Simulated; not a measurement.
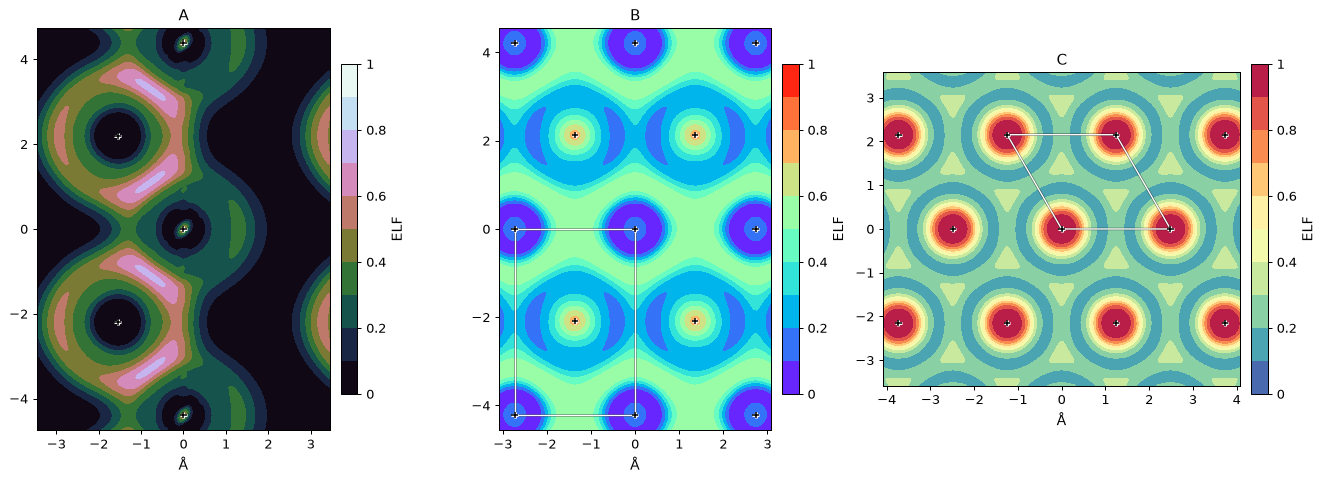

The electron localisation function of 3 systems, each on a plane through atoms (crosses mark nuclei in the plane).

These are results of DFT PBE, scalar-relativistic, plane waves, PAW, not measurements.

System 1: Co, the (001) plane of the conventional cell. Space group P-3m1; a cell that goes back to a database of computed crystals (as listed there, or changed since), not necessarily the ambient phase; not relaxed (largest force 0.5 eV/Å); spin-polarised.

```
Co
1.0
     2.48736    0.00000    0.00000
    -1.24368    2.15412    0.00000
     0.00000    0.00000    4.06329
Co
2
Direct
  0.66667 0.33333 0.25986
  0.33333 0.66667 0.74014
```

System 2: AlNi, the (100) plane of the conventional cell. Space group Cm; a structure from a database of computed crystals, not necessarily the ambient phase; changed on purpose from its base cell (all Ni atoms moved -0.050 Å, as atom 2 towards its neighbour atom 1 (Al) at 2.509 A); not relaxed (largest force 0.3 eV/Å); computed without spin polarisation.

System 3: GaSb, the (110) plane of the conventional cell. Space group F-43m.

```xyz
8
Lattice="6.2138 0.0000 0.0000 0.0000 0.0000 -6.2138 0.0000 6.2138 0.0000" Properties=species:S:1:pos:R:3 pbc="T T T"
Ga    3.1069    0.0000   -3.1069
Ga    0.0000    3.1069   -3.1069
Ga    0.0000    0.0000    0.0000
Ga    3.1069    3.1069    0.0000
Sb    4.6604    1.5535   -4.6604
Sb    1.5535    4.6604   -4.6604
Sb    1.5535    1.5535   -1.5535
Sb    4.6604    4.6604   -1.5535
```

Q: Which map belongs to which system?

A: Panel A is system 3, GaSb: the plane holds Ga and Sb. Ga–Sb (2.69 Å): the ELF peaks at about 0.70 between the atoms. Panel B is system 2, AlNi: the plane holds Al and Ni. Al–Ni (2.49 Å): the ELF is about 0.40 at the midpoint. Panel C is system 1, Co: the plane holds Co. Co–Co (2.49 Å): the ELF is about 0.25 at the midpoint; no localised pair shows between them.

Wall-clock times with 2 atoms in the input: PBE cell relaxation, 9.5 s on 2 threads; PBE single point (2 runs), 55 s to 3.2 min each on one thread. They ran on various AMD EPYC and Intel Xeon processors. Launch command of the longest: `dft run input.yaml --threads 1 --pin off --max-ram 2560MiB --backend cpu --events-out ev --progress --plain --runs-dir out`. The times give a sense of scale, and aren't a controlled comparison. The hosts were shared with other jobs. The program was a development build.
